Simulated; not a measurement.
**Two runs on TiO**

System: TiO (6 atoms in the cell).
Method of run A: DFT r2SCAN, scalar-relativistic, plane waves, PAW, spin-polarised.

The structure derives from a Materials Project entry. Text and figures count atoms from 1; the logs count them from 0 in places.

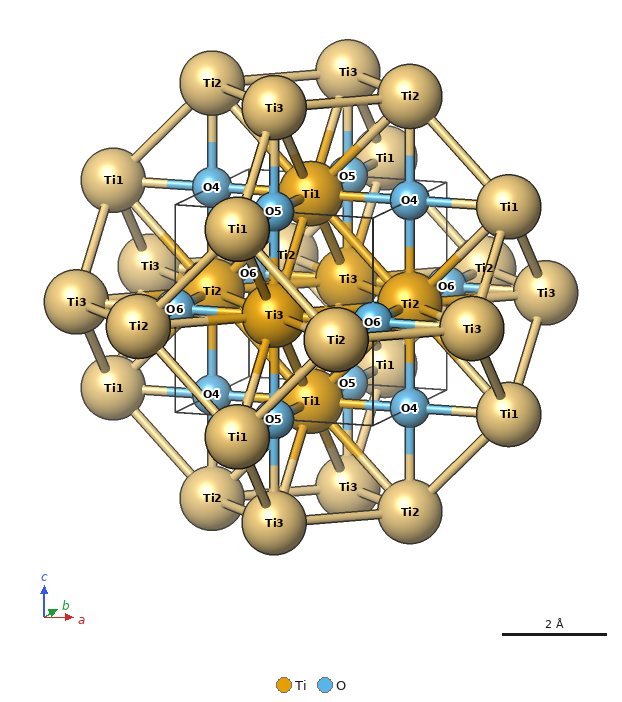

Fig. 1: The structure as given in the input (ball-and-stick view of the cell of the calculation, seen slightly off an axis; neighbours outside the cell are drawn fainter; atoms are numbered from 1 in the order of the input). An atom can appear more than once, as a periodic image. Near neighbours in the periodic cell (some may lie outside the picture): Ti has 4 O at 2.04 Å and 8 Ti at 2.89 Å; O has 4 Ti at 2.04 Å.

## Input file, run A
```yaml
crystal:
  lattice:
    - [4.086668, 0.0, 0.0]
    - [0.0, 4.086668, 0.0]
    - [0.0, 0.0, 4.086668]
  atoms:
    - { symbol: Ti, position: [0.5, 0.5, 0.0] }
    - { symbol: Ti, position: [0.0, 0.5, 0.5] }
    - { symbol: Ti, position: [0.5, 0.0, 0.5] }
    - { symbol: O, position: [0.0, 0.5, 0.0] }
    - { symbol: O, position: [0.5, 0.0, 0.0] }
    - { symbol: O, position: [0.0, 0.0, 0.5] }
basis:
  ecutwfc: 500
kpoints:
  mp_grid: { grid: [10, 10, 10] }
hamiltonian:
  xc: r2scan
scf:
  occupations: { method: gaussian, width: 0.1 }
  lower_state_search: "off"
output:
  forces: true
  stress: true
  eigenvalues: true
magnetization:
  spin_polarized: true
  initial_magnetization: 0.0
  spin_locking: { lock_magnetization: hard }
```

Launched with:
```bash
dft run input.yaml --threads 1 --pin off --max-ram 2560MiB --backend cpu --events-out ev --progress --plain --runs-dir out
```

Hardware: 1 thread of Intel Xeon @ 2.50GHz (Skylake/Cascade Lake), 189 GiB of memory available, shared host.

## Output, shortened to warnings, some set-up lines, iterations and results (run A)
```
Warning: output.stress: scf.convergence.dr2_threshold = 1e-7 eV (the SCF's general default) is looser than the 6e-10 eV advised for a printed stress (1e-10 eV for each atom of the cell: 6). What an SCF threshold leaves in a stress goes as its square root, and in the free energy as the threshold itself, and one threshold admits the most on a small cell: of the crystals measured, under no hybrid …
Basis set: ecut = 500 eV, 1743 PW (Γ), exchange–correlation on 120×120×120 points (64 copies of the dense FFT grid, shifted against one another)
Symmetry: 48 space group operations
k-points: 56 of 1000
Initial density: superposition of atomic densities (chi_scale 0.1, normalization cell, long waves kept (reshape's long-wave potential 0.03 eV rms))
[...]
SCF iter   1: F=—  HF=-9227.863130 eV  |F-HF|=—  |Δ(HF+E_count)|=         —  Δρ=4.12e-2 (↑4.12e-2 ↓4.12e-2)  dr2=6.23e0  dr2_τ=2.65e-2  dr2_m=0.00e0  M=0.000 μB ∫|m|=0.000 μB …
SCF iter   2: F=—  HF=-9227.314821 eV  |F-HF|=—  |Δ(HF+E_count)|=   5.48e-1  Δρ=2.10e-2 (↑2.10e-2 ↓2.10e-2)  dr2=2.16e0  dr2_τ=1.57e-2  dr2_m=0.00e0  M=0.000 μB ∫|m|=0.000 μB …
SCF iter   3: F=—  HF=-9227.249423 eV  |F-HF|=—  |Δ(HF+E_count)|=   6.54e-2  Δρ=1.26e-2 (↑1.26e-2 ↓1.26e-2)  dr2=1.03e0  dr2_τ=5.00e-3  dr2_m=0.00e0  M=0.000 μB ∫|m|=0.000 μB …
SCF iter   4: F=—  HF=-9227.066795 eV  |F-HF|=—  |Δ(HF+E_count)|=   1.83e-1  Δρ=4.31e-3 (↑4.31e-3 ↓4.31e-3)  dr2=1.37e-1  dr2_τ=4.74e-4  dr2_m=0.00e0  M=0.000 μB ∫|m|=0.000 …
SCF iter   5: F=—  HF=-9227.044315 eV  |F-HF|=—  |Δ(HF+E_count)|=   2.25e-2  Δρ=1.73e-3 (↑1.73e-3 ↓1.73e-3)  dr2=1.13e-2  dr2_τ=1.77e-4  dr2_m=0.00e0  M=0.000 μB ∫|m|=0.000 …
SCF iter   6: F=—  HF=-9227.043354 eV  |F-HF|=—  |Δ(HF+E_count)|=   9.61e-4  Δρ=5.95e-4 (↑5.95e-4 ↓5.95e-4)  dr2=1.48e-3  dr2_τ=1.65e-5  dr2_m=0.00e0  M=0.000 μB ∫|m|=0.000 …
SCF iter   7: F=—  HF=-9227.043578 eV  |F-HF|=—  |Δ(HF+E_count)|=   2.24e-4  Δρ=1.68e-4 (↑1.68e-4 ↓1.68e-4)  dr2=9.48e-5  dr2_τ=6.12e-7  dr2_m=0.00e0  M=0.000 μB ∫|m|=0.000 …
SCF iter   8: F=—  HF=-9227.043614 eV  |F-HF|=—  |Δ(HF+E_count)|=   3.55e-5  Δρ=4.54e-5 (↑4.54e-5 ↓4.54e-5)  dr2=6.37e-6  dr2_τ=4.63e-8  dr2_m=0.00e0  M=0.000 μB ∫|m|=0.000 …
SCF iter   9: F=-9227.043614 eV  HF=-9227.043614 eV  |F-HF|=1.29e-8  |Δ(HF+E_count)|=   6.35e-7  Δρ=6.14e-6 (↑6.14e-6 ↓6.14e-6)  dr2=7.87e-8  dr2_τ=2.57e-9  dr2_m=0.00e0  …
SCF 1 converged in 9 iterations: F = -9227.043614 eV  dr2 = 7.87e-8
SCF converged after 9 iterations
Stability checked in part: among states of this total moment the steps that led to this state did not find it unstable. No probe was made; neither looks for a lower state of another moment (fixed_total_moment; see scf.lower_state_search)
Magnetization: 0.0000 μB (27.0000 up, 27.0000 down)
Absolute magnetization: 0.0000 μB (∫|ρ↑−ρ↓|)
Spin contamination: 0.0000 ħ² per cell (⟨S²⟩ above its minimum at these occupations)
Per-site moments (μB) at R_I (Å): [(0.0, 0.8428752750000001), (0.0, 0.8428752750000001), (0.0, 0.8428752750000001), (0.0, 0.8428752750000001), (0.0, 0.8428752750000001), (0.0, 0.8428752750000001)]
Free energy (F): -9227.043614 eV
Harris-Foulkes:  -9227.043614 eV  (|F-HF|=1.29e-8)
Internal energy: -9227.017210 eV  (E = F + TS)
E sigma→0 (E₀):  -9227.030412 eV
Entropy (-TS):   -0.026405 eV (-4.401 meV/atom)
Fermi energy:    12.879198 (↑ 12.879198, ↓ 12.879198) eV
--- Per-component energies (eV) ---
  E_band       = -516.038436
  E_kinetic    = 1350.525321
  E_local      = -3338.105052  (includes V_loc(G=0)·N_el)
  E_nonlocal   = 160.301038
  E_hartree    = 1315.607384
  E_xc         = -501.774090
  E_vxc        = -719.305118  (∫ρ·V_xc dr)
  E_paw        = -3648.668561  (= ΣΔE_a)
  E_vpaw       = -648.450730  (= ΣTr[D̂ρ^β])
  E_aug_tail   = 0.003204  (compensation charges beyond the density's cutoff)
  E_vtau       = 47.792311  (kinetic-family band-sum trace: ∫τ·v_τ [+ j·A + Jᵃ·Aᵃ] dr)
  E_ewald      = -4564.050259
  E_core_change = -0.856194  (= ΣΔE_core)
  E_smearing   = -0.026405  (= −TS)
  E_closure    = -0.000000  (closes the sum)
  Σ components = -9227.043614   (vs F -9227.043614, Δ=0.00e0)
--- Forces (eV/Å), atoms counted from 1 ---
  atom   1  Ti     0.00000000    -0.00000000     0.00000000
  atom   2  Ti     0.00000000     0.00000000    -0.00000000
  atom   3  Ti     0.00000000    -0.00000000    -0.00000000
  atom   4  O      0.00000000     0.00000000    -0.00000000
  atom   5  O     -0.00000000    -0.00000000    -0.00000000
  atom   6  O      0.00000000    -0.00000000     0.00000000
  max |Σ_I F_I| component: 1.44e-28 eV/Å
--- Stress (GPa, compression-positive) ---
       -4.790777      -0.000000       0.000000
       -0.000000      -4.790777       0.000000
        0.000000       0.000000      -4.790777
  P = ⅓ Tr σ = -4.7908 GPa (-47.908 kbar)
```

The input of run B differs as follows (lines with − go, lines with + come):
```diff
-  initial_magnetization: 0.0
+  initial_magnetization: 2.0
```

How does run B compare with run A?

The total moment is fixed by the input in run A and run B, so the state need not be the lowest. With the same functional and potentials, run B lies 2.3 meV per atom higher. The net moment of the cell goes from 0.00 to 2.00 μB. The pressure goes from −4.79 to −3.74 GPa. The SCF takes 15 iterations against 9. On the same kind of shared host run B took about 2.6 times as long.

## Output, shortened to warnings, some set-up lines, iterations and results (run B)
```
Warning: This run holds its total moment fixed (magnetization.spin_locking.lock_magnetization: hard) and mixes its density by anderson or broyden (scf.mixing.algorithm, typed or taken by auto). Slabs with a fixed moment have converged under broyden above another state at the same moment, at the default mixing steps and at smaller ones, and under scf.lower_state_search: standard, light or off a …
Warning: output.stress: scf.convergence.dr2_threshold = 1e-7 eV (the SCF's general default) is looser than the 6e-10 eV advised for a printed stress (1e-10 eV for each atom of the cell: 6). What an SCF threshold leaves in a stress goes as its square root, and in the free energy as the threshold itself, and one threshold admits the most on a small cell: of the crystals measured, under no hybrid …
Basis set: ecut = 500 eV, 1743 PW (Γ), exchange–correlation on 120×120×120 points (64 copies of the dense FFT grid, shifted against one another)
Symmetry: 48 space group operations
k-points: 56 of 1000
Initial density: superposition of atomic densities (chi_scale 0.1, normalization cell, long waves kept (reshape's long-wave potential 0.03 eV rms))
[...]
SCF iter   1: F=—  HF=-9227.496907 eV  |F-HF|=—  |Δ(HF+E_count)|=         —  Δρ=5.82e-2 (↑5.82e-2 ↓2.87e-2)  dr2=6.41e0  dr2_τ=3.91e-2  dr2_m=2.15e-1  M=2.000 μB ∫|m|=2.010 …
SCF iter   2: F=—  HF=-9227.211844 eV  |F-HF|=—  |Δ(HF+E_count)|=   2.85e-1  Δρ=2.10e-2 (↑2.10e-2 ↓2.08e-2)  dr2=2.08e0  dr2_τ=1.83e-2  dr2_m=4.66e-3  M=2.000 μB ∫|m|=2.023 …
SCF iter   3: F=—  HF=-9227.230141 eV  |F-HF|=—  |Δ(HF+E_count)|=   1.83e-2  Δρ=1.44e-2 (↑1.44e-2 ↓1.43e-2)  dr2=1.18e0  dr2_τ=3.72e-3  dr2_m=3.21e-4  M=2.000 μB ∫|m|=2.019 …
SCF iter   4: F=—  HF=-9227.092116 eV  |F-HF|=—  |Δ(HF+E_count)|=   1.38e-1  Δρ=7.46e-3 (↑7.46e-3 ↓6.63e-3)  dr2=3.09e-1  dr2_τ=1.11e-3  dr2_m=6.48e-4  M=2.000 μB ∫|m|=2.047 …
SCF iter   5: F=—  HF=-9226.978883 eV  |F-HF|=—  |Δ(HF+E_count)|=   1.13e-1  Δρ=6.29e-3 (↑6.29e-3 ↓6.20e-3)  dr2=5.53e-2  dr2_τ=1.26e-3  dr2_m=1.28e-4  M=2.000 μB ∫|m|=2.071 …
[... 6 lines ...]
SCF iter  12: F=—  HF=-9227.029986 eV  |F-HF|=—  |Δ(HF+E_count)|=   1.07e-5  Δρ=6.83e-5 (↑6.83e-5 ↓6.77e-5)  dr2=5.33e-6  dr2_τ=2.00e-7  dr2_m=1.00e-8  M=2.000 μB ∫|m|=2.031 …
SCF iter  13: F=—  HF=-9227.029991 eV  |F-HF|=—  |Δ(HF+E_count)|=   5.29e-6  Δρ=2.28e-5 (↑2.28e-5 ↓1.87e-5)  dr2=5.66e-7  dr2_τ=2.19e-8  dr2_m=1.93e-8  M=2.000 μB ∫|m|=2.031 …
SCF iter  14: F=—  HF=-9227.029991 eV  |F-HF|=—  |Δ(HF+E_count)|=   3.66e-7  Δρ=8.00e-6 (↑7.74e-6 ↓8.00e-6)  dr2=4.00e-8  dr2_τ=2.24e-9  dr2_m=9.29e-10  M=2.000 μB ∫|m|=2.031 …
SCF iter  15: F=-9227.029991 eV  HF=-9227.029991 eV  |F-HF|=5.15e-8  |Δ(HF+E_count)|=   4.96e-8  Δρ=5.76e-6 (↑5.76e-6 ↓5.60e-6)  dr2=2.18e-8  dr2_τ=1.14e-9  dr2_m=2.07e-10  …
SCF 1 converged in 15 iterations: F = -9227.029991 eV  dr2 = 2.18e-8
this state was not tested for a lower state beside it, because the mixer in use, unlike msr1, does not test its closes by its own steps (another_mixer; see scf.mixing.algorithm and scf.lower_state_search)
SCF converged after 15 iterations
Magnetization: 2.0000 μB (28.0000 up, 26.0000 down)
Absolute magnetization: 2.0327 μB (∫|ρ↑−ρ↓|, with the PAW one-centre terms)
Spin contamination: 0.0061 ħ² per cell (⟨S²⟩ above its minimum at these occupations)
Per-site moments (μB) at R_I (Å): [(0.3764982819392294, 0.8428752750000001), (0.3764982819392295, 0.8428752750000001), (0.3764982819392294, 0.8428752750000001), (0.0024980321082621695, 0.8428752750000001), (0.002498032108262454, 0.8428752750000001), (0.0024980321082626175, 0.8428752750000001)]
Free energy (F): -9227.029991 eV
Harris-Foulkes:  -9227.029991 eV  (|F-HF|=5.15e-8)
Internal energy: -9227.021614 eV  (E = F + TS)
E sigma→0 (E₀):  -9227.025803 eV
Entropy (-TS):   -0.008377 eV (-1.396 meV/atom)
Fermi energy:    12.946827 (↑ 13.130803, ↓ 12.820237) eV
--- Per-component energies (eV) ---
  E_band       = -514.948449
  E_kinetic    = 1351.303838
  E_local      = -3340.056876  (includes V_loc(G=0)·N_el)
  E_nonlocal   = 160.855558
  E_hartree    = 1316.997934
  E_xc         = -502.111699
  E_vxc        = -719.831288  (∫ρ·V_xc dr)
  E_paw        = -3649.107122  (= ΣΔE_a)
  E_vpaw       = -649.074973  (= ΣTr[D̂ρ^β])
  E_aug_tail   = 0.003205  (compensation charges beyond the density's cutoff)
  E_vtau       = 47.859047  (kinetic-family band-sum trace: ∫τ·v_τ [+ j·A + Jᵃ·Aᵃ] dr)
  E_ewald      = -4564.050259
  E_core_change = -0.856194  (= ΣΔE_core)
  E_smearing   = -0.008377  (= −TS)
  E_closure    = -0.000000  (closes the sum)
  Σ components = -9227.029991   (vs F -9227.029991, Δ=0.00e0)
--- Forces (eV/Å), atoms counted from 1 ---
  atom   1  Ti     0.00000000    -0.00000000     0.00000000
  atom   2  Ti     0.00000000    -0.00000000    -0.00000000
  atom   3  Ti     0.00000000    -0.00000000    -0.00000000
  atom   4  O      0.00000000    -0.00000000     0.00000000
  atom   5  O      0.00000000    -0.00000000    -0.00000000
  atom   6  O      0.00000000     0.00000000    -0.00000000
  max |Σ_I F_I| component: 1.24e-28 eV/Å
--- Stress (GPa, compression-positive) ---
       -3.744330       0.000000       0.000000
        0.000000      -3.744330       0.000000
        0.000000       0.000000      -3.744330
  P = ⅓ Tr σ = -3.7443 GPa (-37.443 kbar)
```

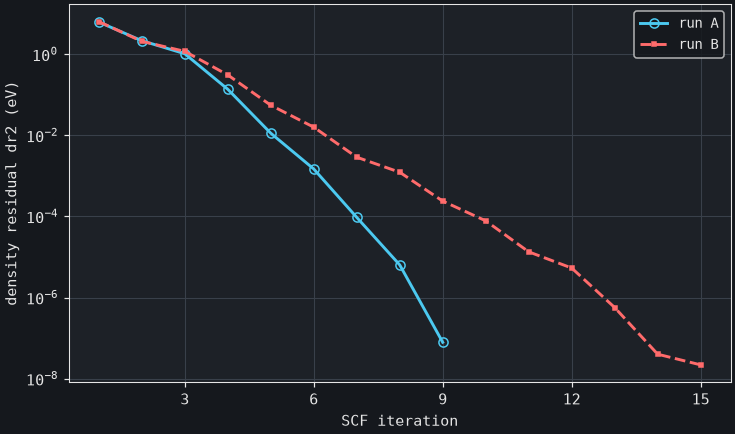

Fig. 2: Convergence of the two runs: density residual dr2 against the SCF iteration. Run A takes 9 iterations in all, and run B takes 15.

## The two runs side by side

| quantity | run A | run B |
| --- | --- | --- |
| outcome | converged | converged |
| free energy per atom (eV) | −1537.8406 | −1537.8383 |
| energy per atom, smearing taken to zero (eV) | −1537.8384 | −1537.8376 |
| gap on the mesh (eV) | 0.00 | 0.00 |
| net moment of the cell (μB) | 0.00 | 2.00 |
| absolute moment of the cell (μB) | 0.00 | 2.03 |
| pressure (GPa) | −4.79 | −3.74 |
| largest force (eV/Å) | 0.000 | 0.000 |
| SCF iterations | 9 | 15 |
| irreducible k-points | 56 | 56 |
| plane waves at Γ | 1743 | 1743 |
| wall time (shared host) | 29 s | 75 s |

For run A: Warnings: the SCF threshold is looser than advised for the printed stress. For run B: Warnings: the fixed-moment state was not checked against others; no lower state was ruled out; the SCF threshold is looser than advised for the printed stress.
